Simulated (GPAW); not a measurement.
This input was run:

```python
from ase import Atoms
from ase.dft.bandgap import bandgap
from ase.io import write
from ase.units import GPa
from gpaw import GPAW, PW, setup_paths

setup_paths.insert(0, '.')

atoms = Atoms(['Te', 'Te', 'Cd', 'Cd'],
              cell=[[4.6332671542, 0.0, 0.0],
                    [-2.3166335771, 4.012527058, 0.0],
                    [0.0, 0.0, 7.60243218]],
              scaled_positions=[[0.6666666667, 0.3333333333, 0.87463544],
                                [0.3333333333, 0.6666666667, 0.37463544],
                                [0.6666666667, 0.3333333333, 0.50036456],
                                [0.3333333333, 0.6666666667, 0.00036456]],
              pbc=True)

calc = GPAW(mode=PW(600),
            xc='PBEsol',
            kpts={'size': (6, 6, 3), 'gamma': True},
            occupations={'name': 'fermi-dirac', 'width': 0.05},
            nbands=31,
            convergence={'density': 1e-05, 'energy': 1e-05},
            maxiter=150,
            txt='gpaw.txt')
atoms.calc = calc
energy = atoms.get_potential_energy()
forces = atoms.get_forces()
stress = atoms.get_stress()
calc.write('gs.gpw')
write('result.traj', atoms)
print(f'Energy: {energy:.6f} eV')
print('Forces (eV/A):')
print(forces.round(4))
print('Stress (GPa):', (stress / GPa).round(3))
print('Fermi level:', round(calc.get_fermi_level(), 4), 'eV')
print(f'Gap: {bandgap(calc)[0]:.4f} eV, direct: {bandgap(calc, direct=True)[0]:.4f} eV')

path = atoms.cell.bandpath('GMKGALHA,LM,KH', npoints=60, eps=1e-4)
bs_calc = calc.fixed_density(kpts=path, symmetry='off', nbands=55,
                             convergence={'bands': 'CBM+6.0', 'eigenstates': 1e-6}, txt='bands.txt')
bs = bs_calc.band_structure()
bs.write('bs.json')
print(f'Gap on the path: {bandgap(bs_calc)[0]:.4f} eV')
```

System: wurtzite CdTe, space group P6_3mc, 4 atoms in the cell.

Computed with GPAW 26.7.0: PBEsol, PAW data sets generated in the run's folder for this functional, no spin polarisation, no spin-orbit coupling, 6×6×3 k mesh, 600 eV cutoff, Fermi-Dirac smearing of 0.05 eV.

What does the calculation give for the electronic structure? The path is Γ–M–K–Γ–A–L–H–A|L–M|K–H.

The material is gapped. The gap along this path is 0.58 eV and direct: both edges lie at Γ. Two bands meet at the valence-band top at Γ: it is doubly degenerate (spin aside). The next level lies only 0.07 eV lower. The top valence band spans 1.7 eV and the lowest conduction band 3.0 eV. The direct gaps are 5.02 eV at K, 3.91 eV at H and 3.49 eV at L.

Spin-orbit coupling is left out, which matters for Te. LDA, GGA and most meta-GGA functionals understate gaps. The usual form of CdTe is zincblende.

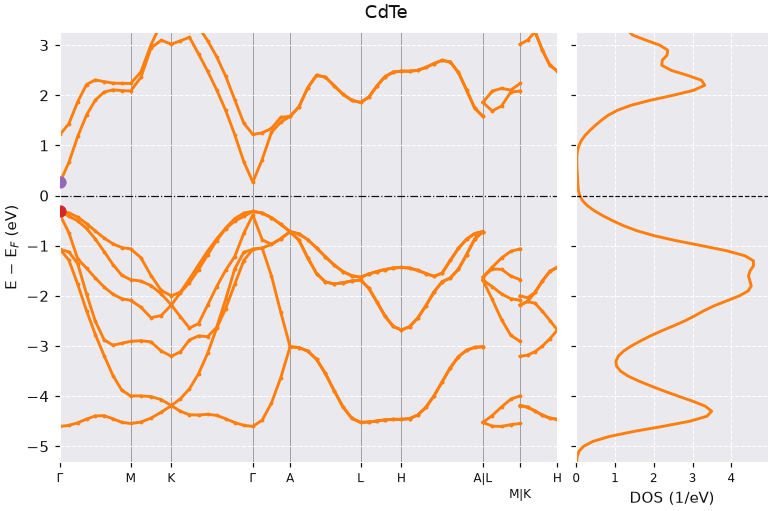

Band structure and density of states. Energies are counted from the Fermi level. The DOS curve is built from the levels of the k mesh with Gaussians 0.55 eV wide, which also blur the band edges; ripples of that width can come from the mesh.

The PBEsol band structure behind this (4 atoms in its input) took 7.2 min of wall time on one thread of Intel Xeon at 2.5 GHz (Skylake/Cascade Lake). The host was shared with other jobs.
